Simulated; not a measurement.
# Calculations on MgO

Part 1: Scan

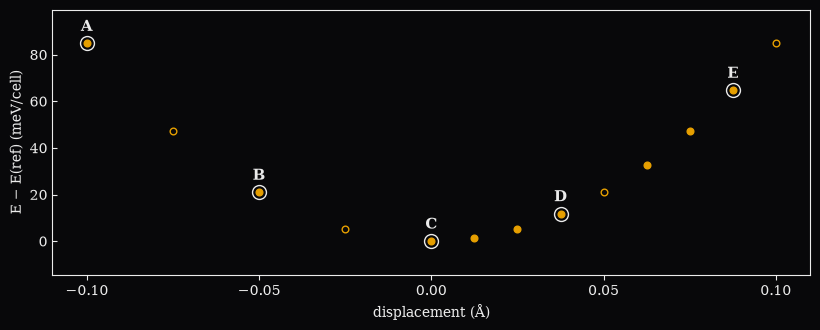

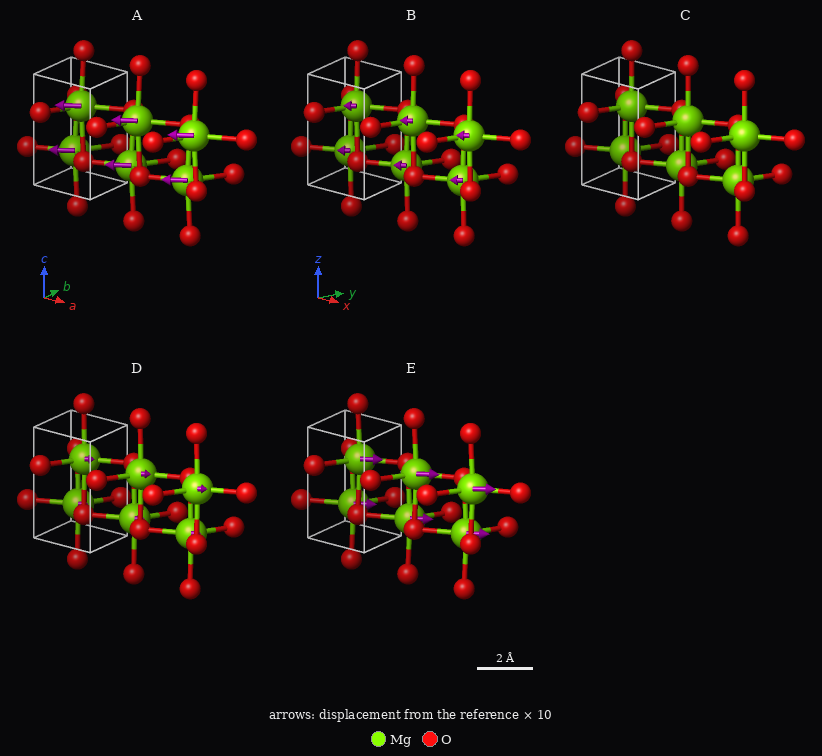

Solid MgO (P6_3/mmc): the whole Mg sublattice is shifted rigidly, along Cartesian [1 1 0], all else fixed. The lettered frames are marked on the plot. Hollow markers are points alike by symmetry, not computed again. The picture is a ball-and-stick view of the cell of the calculation, repeated 3 × 1 × 1 with one cell outlined, seen slightly off an axis. Purple arrows: displacements from the reference.

The calculation used an electronic-structure code, DFT LDA, scalar-relativistic, plane waves, PAW. Set-up: plane-wave cutoff 420 eV; k-point mesh 6 × 6 × 6; occupations gaussian; smearing width 0.05 eV; no spin polarisation. Energies (free energies at the smearing named) are counted from the cell as listed in its source, which wasn't relaxed.

**Describe the profile.**

Of the computed points the lowest is at the displacement 0.00 Å, 0.0 meV/cell. A fit over the points gives a curvature at zero of about 17 eV/Å² per cell. The well is symmetric. At the highest point the shortest interatomic distance is 1.92 Å, against 2.01 Å in the reference. The distortion takes the space group from P6_3/mmc to Pm.

Part 2: Scan

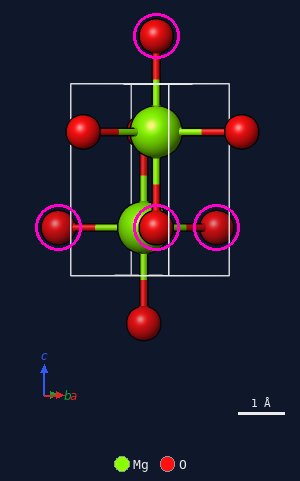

Energy scan for a crystal of MgO (P6_3/mmc), in which O3 (one in each cell of 4 atoms) is moved over the plane of the Cartesian directions [1 1 0] and z, all else fixed. The picture shows the reference cell. The ringed atoms are those of the scanned coordinate. The picture is a ball-and-stick view of the cell of the calculation, seen nearly along the normal of the scanned plane.

Level of theory: DFT r2SCAN, scalar-relativistic, plane waves, PAW. Set-up: plane-wave cutoff 500 eV; k-point mesh 6 × 6 × 6; occupations cold; smearing width 0.02 eV; no spin polarisation. Energies (free energies at the smearing named) are counted from the cell as listed in its source, which wasn't relaxed.

The input:
```yaml
crystal:
  lattice:
    - [3.4863778627, 0.0, 0.0]
    - [-1.7431889314, 3.0192917963, 0.0]
    - [0.0, 0.0, 4.17804122]
  atoms:
    - { symbol: Mg, position: [0.6666666667, 0.3333333333, 0.75] }
    - { symbol: Mg, position: [0.3333333333, 0.6666666667, 0.25] }
    - { symbol: O, position: [0.6666666667, 0.3333333333, 0.25] }
    - { symbol: O, position: [0.3333333333, 0.6666666667, 0.75] }
basis:
  ecutwfc: 500
kpoints:
  mp_grid: { grid: [6, 6, 6] }
hamiltonian:
  xc: r2scan
scf:
  occupations: { method: cold, width: 0.02 }
output:
  forces: true
  stress: true
  eigenvalues: true
```

Command:
```bash
dft run input.yaml --threads 1 --pin off --max-ram 2560MiB --backend cpu --events-out ev --progress --plain --runs-dir out
```

Question: Give the energy at each point on a grid with rows −0.30, −0.15, 0.00, 0.15, 0.30 and columns −0.30, −0.15, 0.00, 0.15, 0.30 (displacement along [1 1 0] (Å); displacement along z (Å)).

Answer: Rows: displacement along [1 1 0] (Å); columns: displacement along z (Å); values in meV/cell.

```csv
,−0.30,−0.15,0.00,0.15,0.30
−0.30,954,543,426,543,954
−0.15,705,245,113,245,705
0.00,615,137,0,137,615
0.15,729,271,140,271,729
0.30,1164,773,663,773,1164
```

In pairs of (displacement along [1 1 0] (Å); displacement along z (Å)): the lowest computed point lies at (0.00, 0.00) (0 meV/cell), the highest at (0.30, −0.30), (0.30, 0.30) (1164 meV/cell).  Over the ranges scanned the energy rises by about as much along both axes.

Part 3: Energy map

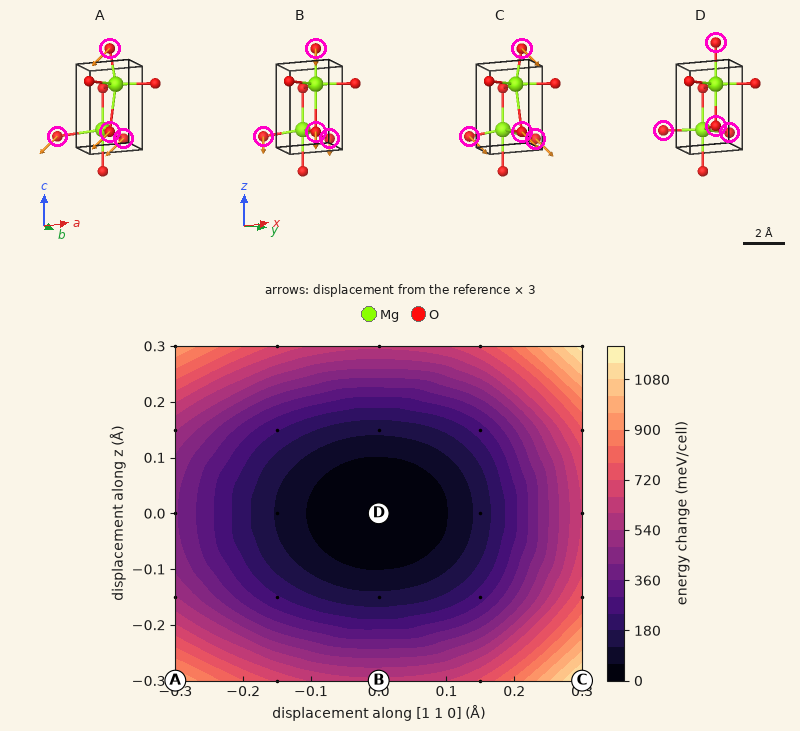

A scan of a crystal of MgO (P6_3/mmc): an O atom (one in each cell of 4 atoms) is moved over the plane of the Cartesian directions [1 1 0] and z, all else fixed. The map is interpolated between the computed points (dots). The lettered frames are marked on it. A ball-and-stick model of the cell of the calculation, seen nearly along the normal of the scanned plane. The ringed atoms are those of the scanned coordinates. Orange arrows: displacements from the reference.

These are results of an electronic-structure code, DFT r2SCAN, scalar-relativistic, plane waves, PAW, not measurements. Set-up: plane-wave cutoff 500 eV; k-point mesh 6 × 6 × 6; occupations cold; smearing width 0.02 eV; no spin polarisation. Energies (free energies at the smearing named) are counted from the cell as listed in its source, which wasn't relaxed.

What does the map show?

Answer. In pairs of (displacement along [1 1 0] (Å); displacement along z (Å)): the lowest computed point lies at (0.00, 0.00) (0 meV/cell), the highest at (0.30, −0.30), (0.30, 0.30) (1164 meV/cell).  Over the ranges scanned the energy rises by about as much along both axes. The frames lie at A (−0.30, −0.30): 954 meV/cell, B (0.00, −0.30): 615 meV/cell, C (0.30, −0.30): 1164 meV/cell, D (0.00, 0.00): 0 meV/cell.

Wall-clock times with 4 atoms in the input, where recorded: LDA single point (9 runs), 2.1 to 10 s each; r2SCAN single point (15 runs), 6.3 to 30 s each. They ran on one thread of AMD EPYC (Zen 3). This isn't a like-for-like benchmark. The hosts were shared with other jobs. The program was a development build.
